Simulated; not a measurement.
Input file:

```
crystal:
  lattice:
    - [4.086925762, 0.0, 0.0]
    - [0.0, 4.086925762, 0.0]
    - [0.0, 0.0, 7.5796531748]
  atoms:
    - { symbol: Pb, position: [0.0, 0.5, 0.1989067738] }
    - { symbol: Pb, position: [0.5, 0.0, 0.8010932262] }
    - { symbol: Cl, position: [0.0, 0.5, 0.6555322973] }
    - { symbol: Cl, position: [0.5, 0.0, 0.3444677027] }
    - { symbol: F, position: [0.0, 0.0, 0.0] }
    - { symbol: F, position: [0.5, 0.5, 0.0] }
kpoints:
  mp_grid: { grid: [6, 6, 4] }
  band_path:
    path:
      - [0.0, 0.0, 0.0]
      - [0.0, 0.5, 0.0]
      - [0.5, 0.5, 0.0]
      - [0.0, 0.0, 0.5]
      - [0.0, 0.5, 0.5]
      - [0.5, 0.5, 0.5]
      - [0.0, 0.40625, -0.5]
    npoints: 1
hamiltonian:
  xc: r2scan
scf:
  occupations: { method: fixed }
  n_extra_bands: 5
output:
  forces: true
  stress: true
  eigenvalues: true
  write_density: true
  write_potential: true
  elf: true
  volumetric_format: npy
```

Command:

```sh
dft run input.yaml --threads 4 --pin off --max-ram 4608MiB --backend cpu --events-out ev --progress --plain --runs-dir out
```

Below, planes, directions and counts refer to the conventional cell (a = 4.09 Å, b = 4.09 Å, c = 7.58 Å, α = 90.00°, β = 90.00°, γ = 90.00°).

Space group P4/nmm; started from the measured structure prototype, which need not be the ambient phase; changed on purpose from its base cell (uniaxial z strain +5.5%).

These are results of DFT, r2SCAN, plane waves, PAW, not measurements.

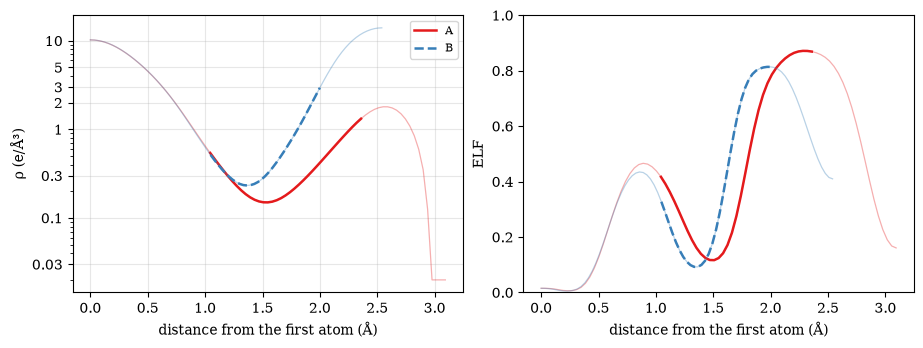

PbClF. Valence pseudo-density and electron localisation function along straight lines between neighbouring atoms. Thin, pale parts lie inside the atomic spheres.

The density is the valence pseudo-density of a PAW calculation; it isn't the true density close to the nuclei.

### Which curve belongs to which contact (Pb–Cl and Pb–F)? The first atom named is at distance zero.

Curve A: Pb–Cl (3.09 Å): ρ at the midpoint is about 0.15 e/Å³; the ELF peaks at about 0.85 in the valence shell of Cl, 0.8 Å from its nucleus, and drops to about 0.10 between the two atoms. Curve B: Pb–F (2.54 Å): ρ is about 0.25 e/Å³ halfway; the ELF is about 0.10 at the midpoint (no shared electron pair shows on this line).

Time and hardware: a run of the r2SCAN single point behind this (6 atoms in its input) took 12 s of wall time on 4 threads of Arm Neoverse N1, with a peak memory of 0.7 GiB. The host was shared, and the program was a development build.
